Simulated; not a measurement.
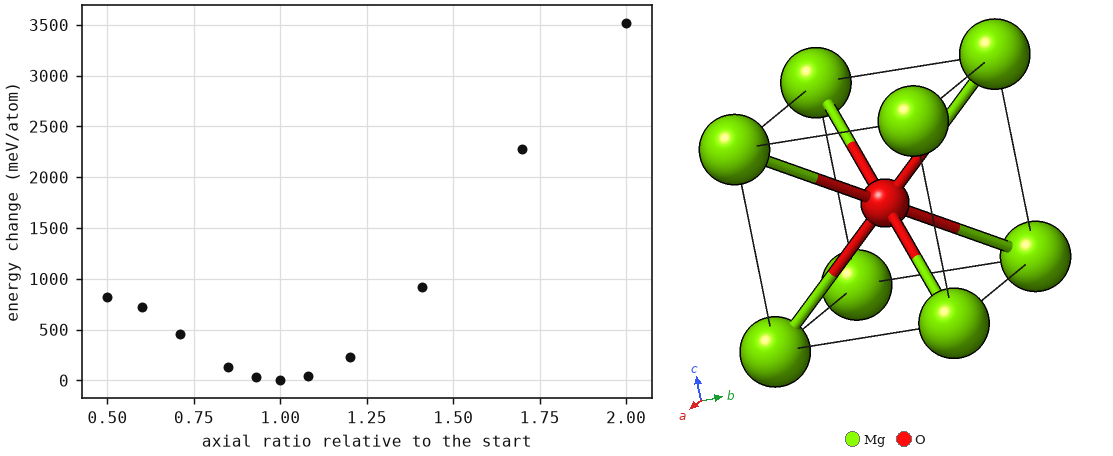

Calculation: deformation of a crystal at fixed volume, lengths along the axis scaled against those across it, fractional coordinates fixed, by plane-wave density functional theory with PAW datasets, free energies less that of the undisturbed cell; scalar-relativistic. Level: r2SCAN, no spin polarisation.

```json
{"setting": "wave cutoff", "value": "500 eV"}
{"setting": "k mesh", "value": "10×10×10"}
{"setting": "occupations", "value": "Gaussian"}
{"setting": "smearing width", "value": "0.05 eV"}
{"setting": "k shift", "value": "(0, 0, 0) (mesh steps)"}
{"setting": "start", "value": "as given"}
{"setting": "path", "value": "trigonal"}
{"setting": "axis direction", "value": "(0.5774, 0.5774, 0.5774) (Cartesian unit vector)"}
```

Starting cell:
```
CELL_PARAMETERS angstrom
0.00000 2.13515 2.13515
2.13515 0.00000 2.13515
2.13515 2.13515 0.00000
ATOMIC_POSITIONS crystal
Mg 0.00000 0.00000 0.00000
O 0.50000 0.50000 0.50000
```

Caption: Energy change against relative axial ratio for MgO, space group Fm-3m (No. 225). The cell is drawn beside the plot.

The energy change is 824 meV/atom at relative axial ratio 0.50 and 3517 meV/atom at 2.00; the lowest computed point is at relative axial ratio 1.00 (0 meV/atom).

Limits of the calculation: gap closes along the scan on a mesh chosen for the insulator; no spin polarisation, a magnetic state may lie lower; reference crystal is not relaxed.

Run times: 11 of the runs behind this (r2SCAN single point; inputs of 2 atoms) took 4 to 11 s of wall time each (median 7.3 s), on one thread of Intel Xeon at 2.5 GHz (Skylake/Cascade Lake). Launch command: `dft run input.yaml --threads 1 --pin off --max-ram 2560MiB --backend cpu --events-out ev --progress --plain --runs-dir out`. The hosts were shared, so the times are rough. The program was a development build.
